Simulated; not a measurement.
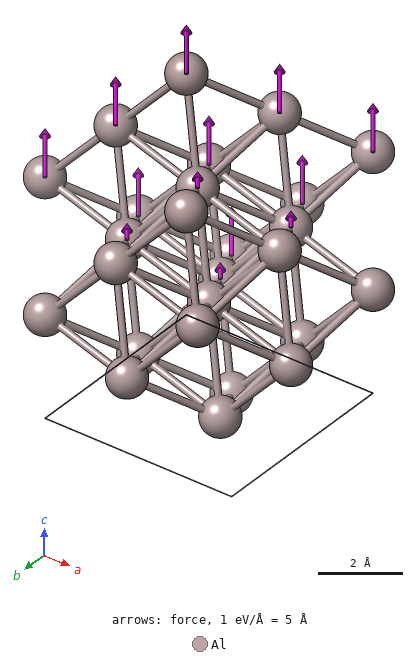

Starting geometry of a slab of composition Al (cut from the Fm-3m phase) with the computed forces as purple arrows. The picture is a ball-and-stick view of the cell of the calculation, outlined in the plane, without the vacuum (origin shifted), seen from a free direction.

Case: clean slab, lower half held. The slab is the (1 0 0) face of Al. 8 atoms are held fixed.

All numbers below come from an electronic-structure code, DFT PBE+D3(BJ), scalar-relativistic, plane waves, PAW.

Input
```yaml
crystal:
  lattice:
    - [5.6324246406, 0.0, 0.0]
    - [0.0, 5.6324246406, 0.0]
    - [0.0, 0.0, 22.9740884869]
  atoms:
    - { symbol: Al, position: [0.25, 0.25, 0.3699820345] }
    - { symbol: Al, position: [0.25, 0.75, 0.3699820345] }
    - { symbol: Al, position: [0.75, 0.25, 0.3699820345] }
    - { symbol: Al, position: [0.75, 0.75, 0.3699820345] }
    - { symbol: Al, position: [0.5, 0.5, 0.4566606782] }
    - { symbol: Al, position: [0.5, 0.0, 0.4566606782] }
    - { symbol: Al, position: [0.0, 0.5, 0.4566606782] }
    - { symbol: Al, position: [0.0, 0.0, 0.4566606782] }
    - { symbol: Al, position: [0.75, 0.75, 0.5433393218] }
    - { symbol: Al, position: [0.75, 0.25, 0.5433393218] }
    - { symbol: Al, position: [0.25, 0.75, 0.5433393218] }
    - { symbol: Al, position: [0.25, 0.25, 0.5433393218] }
    - { symbol: Al, position: [0.0, 0.0, 0.6300179655] }
    - { symbol: Al, position: [0.0, 0.5, 0.6300179655] }
    - { symbol: Al, position: [0.5, 0.0, 0.6300179655] }
    - { symbol: Al, position: [0.5, 0.5, 0.6300179655] }
basis:
  ecutwfc: 420
kpoints:
  mp_grid: { grid: [5, 5, 1] }
hamiltonian:
  xc: pbe
  dispersion: d3bj
scf:
  occupations: { method: gaussian, width: 0.1 }
output:
  forces: true
  eigenvalues: true
  write_density: true
  write_potential: true
  elf: true
  volumetric_format: npy
relax:
  adjacent_minimum: "off"
  f_tol: 0.03
  max_steps: 70
  constraints: [{ sites: [0, 1, 2, 3, 4, 5, 6, 7] }]
efield:
  axis: 3
  dipole_correction: true
  ramp_width: 0.04
```

Launched with:
```bash
dft run input.yaml --threads 4 --pin off --max-ram 10240MiB --backend cpu --events-out ev --progress --plain --runs-dir out
```

### Is this structure relaxed? If not, where do the atoms go?

It isn't relaxed: the largest force vector, on Al atoms, is 0.28 eV/Å. The atoms end up moving mostly along the starting forces (cosine between the two patterns 0.99). Over 2 geometry steps the energy falls by 98.2 meV per cell of the calculation. Largest force component left free by the constraints: 0.28 eV/Å at the start, 0.0037 eV/Å at the end. The largest moves, 0.16 Å, are those of Al13, Al14, Al15 and Al16. Al13 goes along the normal (+c). The lattice vectors keep their values. Near-neighbour distances that change, for instance: Al5–Al10 2.816 → 2.876 Å, Al10–Al13 2.816 → 2.868 Å.

Run time: a run of the PBE+D3(BJ) relaxation behind this (16 atoms in its input) took 17 s (wall time) on 4 threads of Intel Xeon 6975P-C (Granite Rapids), with a peak memory of 1.1 GiB. The host was shared, and the program was a development build.
